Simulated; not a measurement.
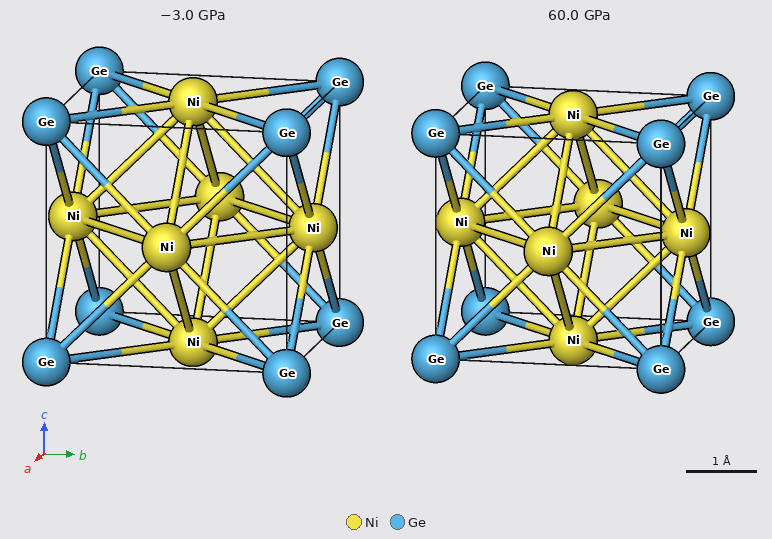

A crystal of Ni$_{3}$Ge (set up in Pm-3m), relaxed (cell and atoms) at several target pressures. The picture shows the first and the last member. A ball-and-stick model of the cell of the calculation, seen slightly off an axis.

Computed with an electronic-structure code: DFT PBEsol, scalar-relativistic, plane waves, PAW. Settings: plane-wave cutoff 420 eV; k-point mesh 12 × 12 × 12; occupations gaussian; smearing width 0.1 eV; no spin polarisation; cell and atoms relaxed; force threshold 0.008 eV/Å.

```csv
pressure (GPa),volume (Å³/atom),a (Å)
−3.0,11.104,3.541
0.0,10.949,3.525
3.0,10.803,3.509
8.0,?,?
15.0,10.318,3.456
30.0,9.846,3.402
60.0,9.158,3.321
```

Question: Estimate the missing row from the others, and compare with the calculation.

Answer: Murnaghan's form V = V₀(1 + B′P/B₀)^(−1/B′), with V₀ = 10.949 Å³ from the row at zero pressure, fits the other rows with B₀ = 221 GPa and B′ = 4.39 (largest miss 0.003 Å³). At 8.0 GPa it gives 10.949 × (1 + 4.39 × 8.0/221)^(−1/4.39) = 10.587 Å³ per atom. The calculation gives 10.587 Å³/atom (a = 3.486 Å). The estimate is right to the digits shown. From the first member to the last: Ni–Ni 2.504 → 2.348 Å, Ge–Ni 2.504 → 2.348 Å.

The whole series:

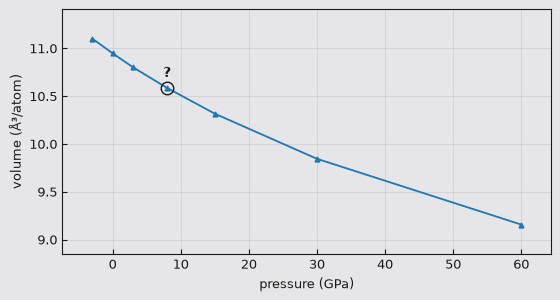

Cost: 7 of the runs behind this (inputs of 4 atoms) took 29 to 59 s of wall time each (median 30 s), on one thread of Arm Neoverse N1 or Intel Xeon Platinum 8259CL (Skylake/Cascade Lake). Of these: PBEsol cell relaxation, 59 s. The hosts were shared with other jobs. The program was a development build.
